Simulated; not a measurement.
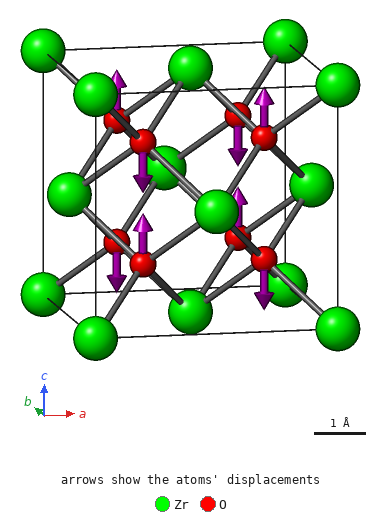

Phonons of crystalline ZrO$_{2}$ relaxed at 40 GPa, space group Fm-3m (No. 225), at the zone centre. The optical levels lie at 375 (×3), 677 (×3) cm⁻¹. One mode is drawn. The purple arrows are the displacements of the atoms (eigenvector over the root of the mass), of arbitrary overall length and sign. A ball-and-stick model of the conventional cell (4 times the calculation's cell), seen slightly off an axis. Lengths and directions refer to the drawn axes.

Theory: DFT PBEsol, scalar-relativistic, plane waves, PAW. Set-up: plane-wave cutoff 420 eV; k-point mesh 8 × 8 × 8; occupations fixed; target pressure 40 GPa; no spin polarisation.

Frequencies are those without the non-analytic (LO–TO) term.

Question: To which level does it belong?

Answer: The level at 677 cm⁻¹. This is the T₂g mode (triply degenerate; one member of the set is drawn), the highest optical level, Raman-active by symmetry. The Zr atoms stay at rest; atoms of one kind move against one another, with no net shift of their sublattice.

Time and hardware: the PBEsol phonon run behind this needed 1.7 min of wall time on one thread of Intel Xeon at 2.5 GHz (Skylake/Cascade Lake), with a peak memory of 0.52 GiB. The host was shared with other jobs. The program was a development build.
